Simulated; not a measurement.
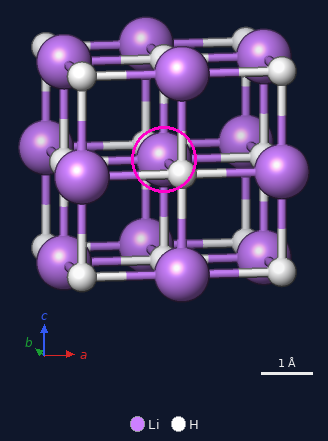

Perfect LiH. A ball-and-stick model of the atoms within 3.8 Å of one point, seen slightly off an axis.

These are results of DFT PBE, scalar-relativistic, plane waves, PAW, not measurements. Set-up: plane-wave cutoff 420 eV; k-point mesh 2 × 2 × 2; occupations gaussian; smearing width 0.01 eV; mesh shifted by (0.5, 0.5, 0.5); collinear spin. The cell is small and the k-mesh coarse, so the numbers are rough. The axes drawn are those of the host's conventional cell.

A lithium atom is replaced by beryllium at the ringed place, in charge state 0. The supercell has 32 sites, and the atoms are relaxed at the host's cell.

### How do the neighbours respond?

In the host the Li atom has 6 H at 2.00 Å; the Be atom ends with 6 H at 1.73 Å. Of the host's atoms, a hydrogen atom moves furthest from its site, by 0.27 Å. Relaxing the atoms from the host's sites lowers the energy by 0.73 eV. At a tolerance of 0.02 Å the relaxed supercell has space group Im-3m.

The relaxed defect, seen from the same direction:

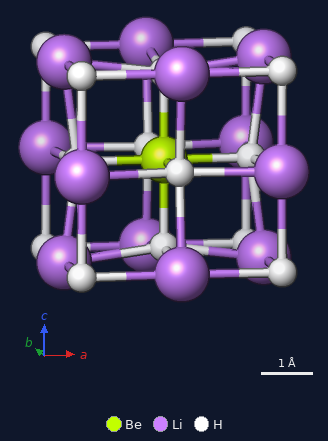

Wall-clock times with 32 atoms in the input, where recorded: PBE single point, 1.2 s on 4 threads of Intel Xeon Platinum 8488C (Sapphire Rapids); PBE relaxation, 9.9 s on 4 threads of Arm Neoverse V1. Each time covers all that its run computed. The machines were shared, and the program was a development build.
